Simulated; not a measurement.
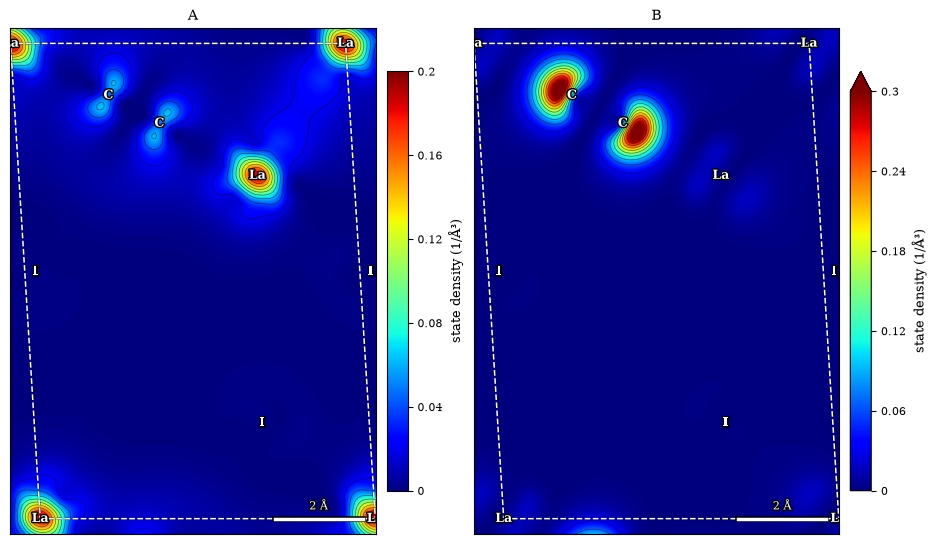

LaCI: densities of the states in two energy windows, on the (010) plane of the conventional cell.

Space group C2/m. Spin-orbit coupling, left out here, splits and shifts the levels of such heavy elements, by tenths of an eV up to several eV. The cell comes from a database of computed structures, not from a measurement.

Theory: DFT PBE, scalar-relativistic, plane waves, PAW.

In a PAW calculation such maps are meaningful between the atoms, not at the nuclei.

### The windows, about the Fermi level, are −6.29 to −5.97 eV and 0.0 to +1.2 eV. Which panel shows which?

Panel A: 0.0 to +1.2 eV, the empty states just over the Fermi level, mainly La 5d (40 %), La 4f (35 %) and C 2p (20 %) (semilocal functionals place f levels too near the Fermi level).
Panel B: −6.29 to −5.97 eV, a separate group of bands, mainly C 2s (40 %), C 2p (30 %) and La 5d (15 %).
The characters are Löwdin shares on a minimal set of atomic orbitals.

Of two timed runs behind this (inputs of 6 atoms), the shorter needed 46 s of wall time and the longer 80 s, on 2 threads of Arm Neoverse N1. The hosts were shared, so the times are rough. The program was a development build.
